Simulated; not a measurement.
**A point defect in TiO2: densities and their changes**

Supercell: a = 9.16 Å, b = 9.16 Å, c = 12.27 Å, α = 90.00°, β = 90.00°, γ = 120.00°.

Method: DFT PBE, scalar-relativistic, plane waves, PAW.

Core electrons are frozen (PAW), so the maps are meaningful between the atoms, not at the nuclei.

### 1. The defect

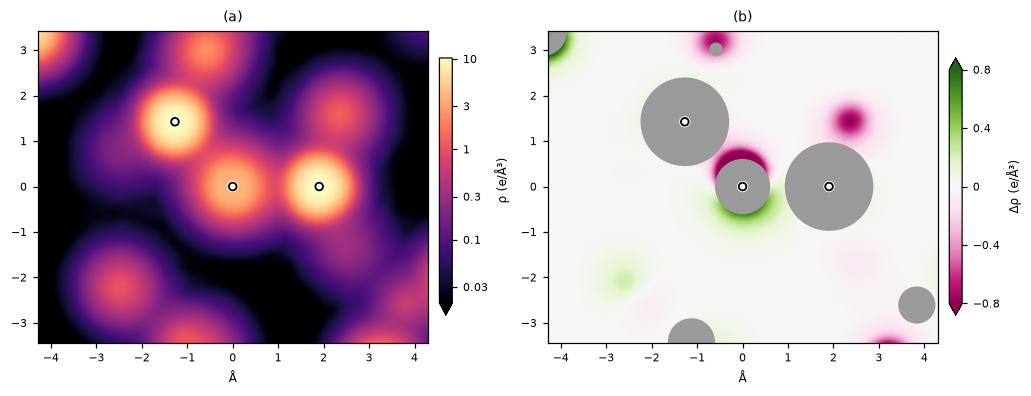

A point defect in TiO2, in a 54-site supercell (relaxed): (a) valence pseudo-density and (b) its difference from the perfect crystal, on a plane through the defect site (centre) and two of its neighbours; periodic copies of the defect may show near the edges. Circles mark nuclei; grey discs cover the cores in (b).

Host space group P3_121; k mesh 3×3×1, Gaussian smearing of 0.05 eV; spin-polarised. Periodic copies of the defect are only 9.2 Å apart, so its states may overlap. The defect started at one place with small seeded moments; other sites and spin states weren't tried.

Which defect is it: a titanium vacancy, interstitial H or N on an oxygen site?

Answer. N on an oxygen site: the site holds an atom whose density differs from that of its host twins. Counted by group (filled d shells left out), the cell holds 1 valence electron fewer than the perfect one.

### 2. Spin

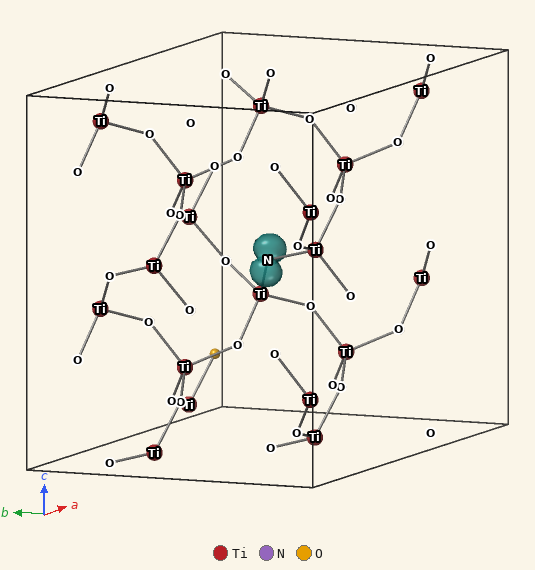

N on an oxygen site in TiO2 (54-site supercell, relaxed). Spin density (up less down): teal surfaces at +0.2, none at −0.2 e/Å³, in the supercell (defect at the centre) seen at an oblique angle.

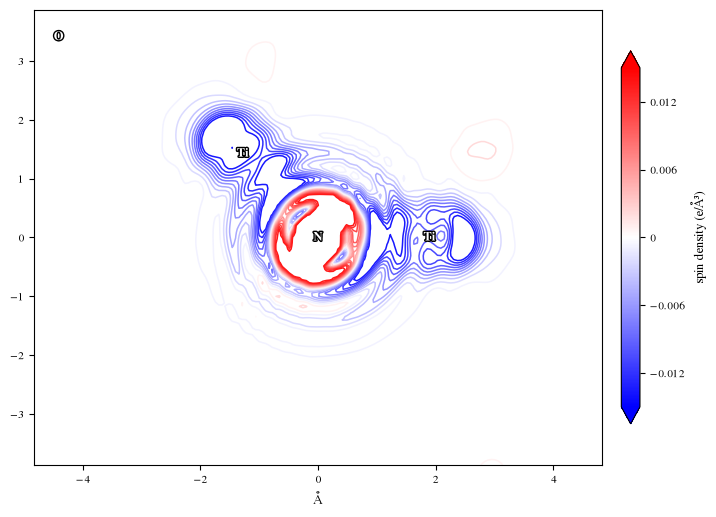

Also shown: a map on a plane through the defect site (centre) and two of its neighbours; periodic copies of the defect may show near the edges.

What does the spin density show?

Answer. The supercell carries 1.0 μB.
- The unpaired spin is localised: over 95 % of it stands above the even share that like atoms far from the site hold, and about 80 % lies on the three atoms within 2.3 Å of the site, out of 54. The largest shares are on the N atom at the site (85 %).
- Shares are sums over atomic cells sized by the Bader volumes, so neighbours' cells catch the tails of the central atom's orbitals, and their own moments can be near zero or opposite.

### 3. States near the Fermi level

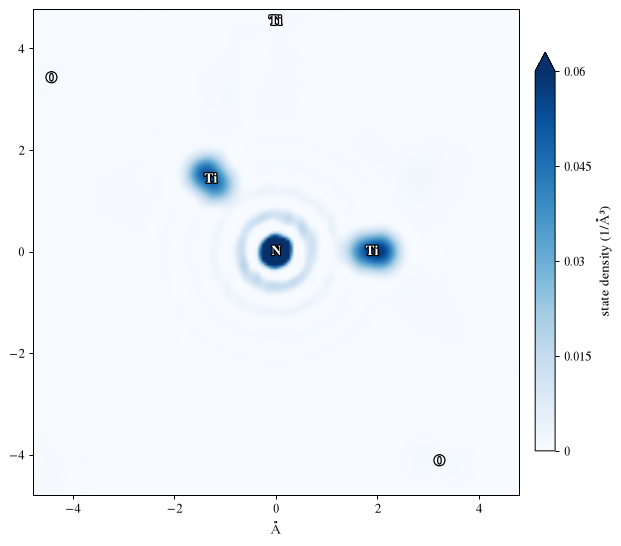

N on an oxygen site in TiO2 (54-site supercell, relaxed). Density of the Kohn–Sham states between +0.28 and +0.35 eV from the Fermi level (set midway between the highest filled and lowest empty level), scaled to one electron: a map on a plane through the defect site (centre) and two of its neighbours; periodic copies of the defect may show near the edges.

Describe this state.

Answer. The state is localised: over 95 % of it stands above the even share that like atoms far from the site hold, and about 75 % lies on the three atoms within 2.3 Å of the site, out of 54. The largest shares are on the N atom at the site (65 %), two Ti atoms 1.9 Å from the site (10 % together) and one O atom 3.0 Å from the site (under 10 %). Shares are sums over atomic cells sized by the Bader volumes. Projected on a minimal set of atomic orbitals, a measure other than the cells, its character is N 2p (60 %), Ti 3d (20 %) and O 2p (15 %). The window holds 1 spin-orbital, empty, all of one spin. The perfect supercell's gap on this k mesh is 3.9 eV (semilocal functionals narrow gaps, and a coarse mesh can miss the band edges).

### 4. Another window

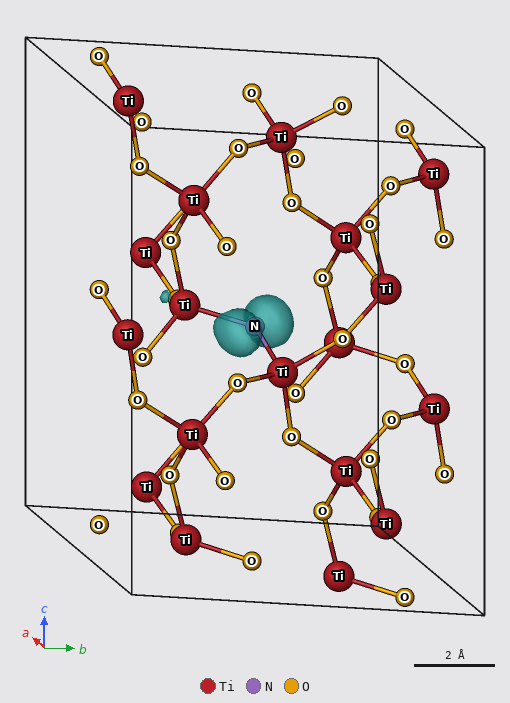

N on an oxygen site in TiO2 (54-site supercell, relaxed). Density of the Kohn–Sham states between −0.35 and −0.28 eV from the Fermi level (set midway between the highest filled and lowest empty level), scaled to one electron: teal surface at 0.08 1/Å³, in the supercell (defect at the centre) seen at an oblique angle.

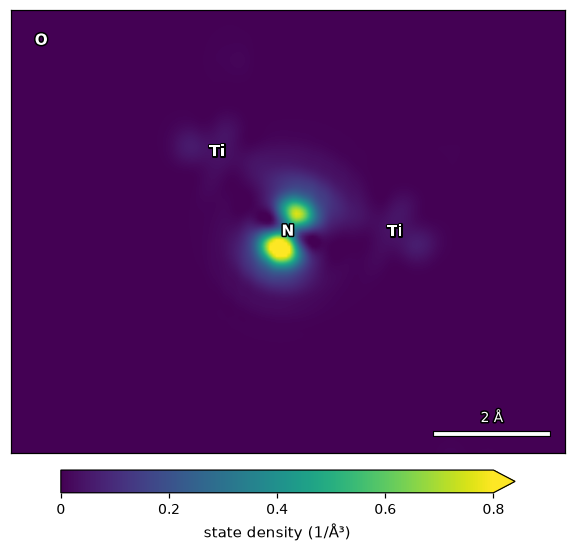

Second picture: a map on a plane through the defect site (centre) and two of its neighbours; periodic copies of the defect may show near the edges.

Is this a localised defect state, and where does it sit?

Answer. The state is localised: about 95 % of it stands above the even share that like atoms far from the site hold, and about 70 % lies on the three atoms within 2.3 Å of the site, out of 54. The largest shares are on the N atom at the site (65 %) and one O atom 3.0 Å from the site (under 10 %).
- Shares are sums over atomic cells sized by the Bader volumes.
- Projected on a minimal set of atomic orbitals, a measure other than the cells, its character is N 2p (60 %), O 2p (20 %) and Ti 3d (15 %).
- The window holds 1 spin-orbital, filled, all of one spin.
- The perfect supercell's gap on this k mesh is 3.9 eV (semilocal functionals narrow gaps, and a coarse mesh can miss the band edges).

### 5. Changing the charge

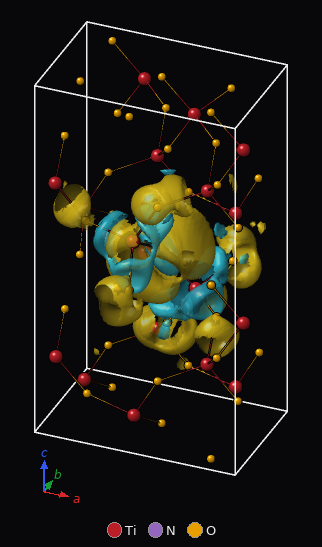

N on an oxygen site in TiO2 (54-site supercell, charge −1 at the neutral defect's positions). Change of density from the neutral defect, for each electron added, positive where density is gained: yellow surfaces at +0.006 and cyan ones at −0.006 1/Å³, in the supercell (defect at the centre) seen slightly off an axis (the regions close to the nuclei are left out). Cores are masked to 1.0 Å (Ti), 0.6 Å (N) and 0.6 Å (O).

Host space group P3_121; k mesh 3×3×1, Gaussian smearing of 0.05 eV; spin-polarised; the charge is compensated by a uniform background, with no correction for the cell's size. Periodic copies of the defect are only 9.2 Å apart, so its states may overlap. The defect started at one place with small seeded moments; other sites and spin states weren't tried.

Where does the charge come from or go?

Answer. The map is the change of the whole density, so it holds the host's screening as well as the carrier: about 35 % of it stands above the even share that like atoms far from the site hold, and about 35 % lies on the three atoms within 2.3 Å of the site, out of 54. The largest shares are on the N atom at the site (30 %).
- Shares are sums over atomic cells sized by the Bader volumes.
- The moment goes from 1.0 to 0.0 μB.
- The moment changes by about one μB, so the electron added is of one spin; this alone doesn't say whether it belongs to the defect or to a host band.

Run times: 4.4 min (neutral defect), 17 s (perfect supercell), 3.4 min (state densities) and 4.1 min (charged defect), on 8 threads of Arm Neoverse V1, with other jobs on the host.
